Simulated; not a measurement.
# Ta$_{4}$C$_{3}$: what the fields show

The calculation's input:

```
crystal:
  lattice:
    - [0.0, -4.4247933841, 0.0]
    - [0.0, 0.0, -4.4247933841]
    - [9.3495867682, 0.0, 0.0]
  atoms:
    - { symbol: Ta, position: [0.5, 0.5, 0.8282064881] }
    - { symbol: Ta, position: [0.5, 0.5, 0.3549456377] }
    - { symbol: Ta, position: [0.0, 0.5, 0.1183152126] }
    - { symbol: Ta, position: [0.0, 0.5, 0.5915760629] }
    - { symbol: Ta, position: [0.5, 1.0, 0.1183152126] }
    - { symbol: Ta, position: [0.5, 1.0, 0.5915760629] }
    - { symbol: Ta, position: [1.0, 1.0, 0.3549456377] }
    - { symbol: Ta, position: [1.0, 1.0, 0.8282064881] }
    - { symbol: C, position: [0.0, 1.0, 0.1183152126] }
    - { symbol: C, position: [0.0, 1.0, 0.5915760629] }
    - { symbol: C, position: [0.5, 1.0, 0.8282064881] }
    - { symbol: C, position: [0.5, 1.0, 0.3549456377] }
    - { symbol: C, position: [1.0, 0.5, 0.3549456377] }
    - { symbol: C, position: [1.0, 0.5, 0.8282064881] }
basis:
  ecutwfc: 500
kpoints:
  mp_grid: { grid: [9, 9, 5] }
hamiltonian:
  xc: r2scan
scf:
  occupations: { method: gaussian, width: 0.15 }
output:
  forces: true
  stress: true
  eigenvalues: true
  write_density: true
  write_potential: true
  elf: true
  volumetric_format: npy
```

Launched as:

```sh
dft run input.yaml --threads 2 --pin off --max-ram 5120MiB --backend cpu --events-out ev --progress --plain --runs-dir out
```

Below, planes, directions and counts refer to the conventional cell (a = 4.42 Å, b = 4.42 Å, c = 9.35 Å, α = 90.00°, β = 90.00°, γ = 90.00°).

Space group P4mm; a cell that goes back to a database of computed crystals (as listed there, or changed since), not necessarily the ambient phase; not relaxed (largest force 1.5 eV/Å); computed pressure about −9 GPa in this cell.

Computed with DFT r2SCAN, scalar-relativistic, plane waves, PAW.

In a PAW calculation such maps are meaningful between the atoms, not at the nuclei.

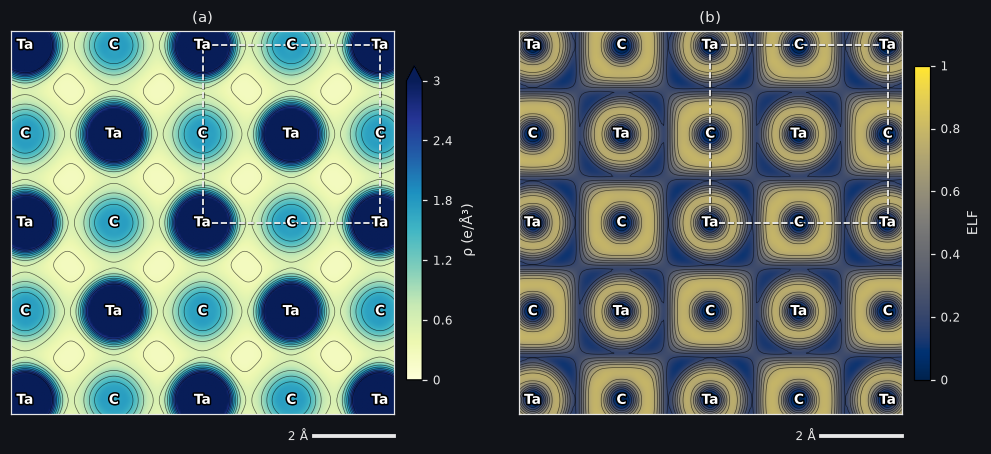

Figure 1. (a) valence charge density (pseudo); (b) ELF on the (001) plane of the conventional cell.

> Read the bonding off the picture.

The section cuts through Ta and C sites. Ta–C (2.21 Å): the density is about 0.58 e/Å³ at the midpoint; the ELF peaks at about 0.80 in the valence shell of C, 0.7 Å from its nucleus, and is about 0.20 at the midpoint. Between the atoms the lowest density in this plane is 0.24 e/Å³. The features right at Ta lie inside the PAW spheres, where the map follows smoothed inner orbitals and isn't to be read closely.

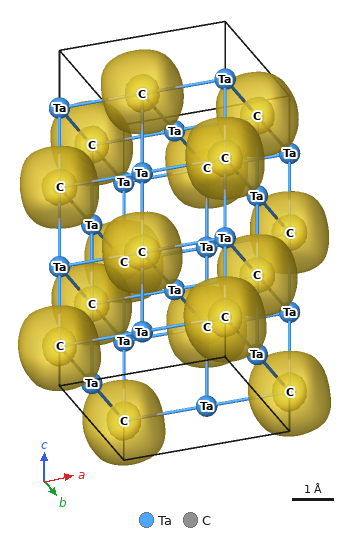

Figure 2. Isosurface of the ELF at 0.6 (yellow), seen at an oblique angle. Core shells and regions of very low density are left out. Sticks mark near contacts.

> Describe the localisation domains.

At this value the surface marks out six regions wrapped around C (the valence shell of each), counted in one cell of 14 atoms. Regions shared between cells count once.

> Does the calculation give a band gap?

It is metallic or semimetallic at this level of theory: no gap opens.

The r2SCAN single point behind this (14 atoms in its input) needed 39 s (wall time) on 2 threads of virtual AMD Turin (Zen 5), with a peak memory of 1.2 GiB. The host was shared, so the time is rough. The program was a development build.
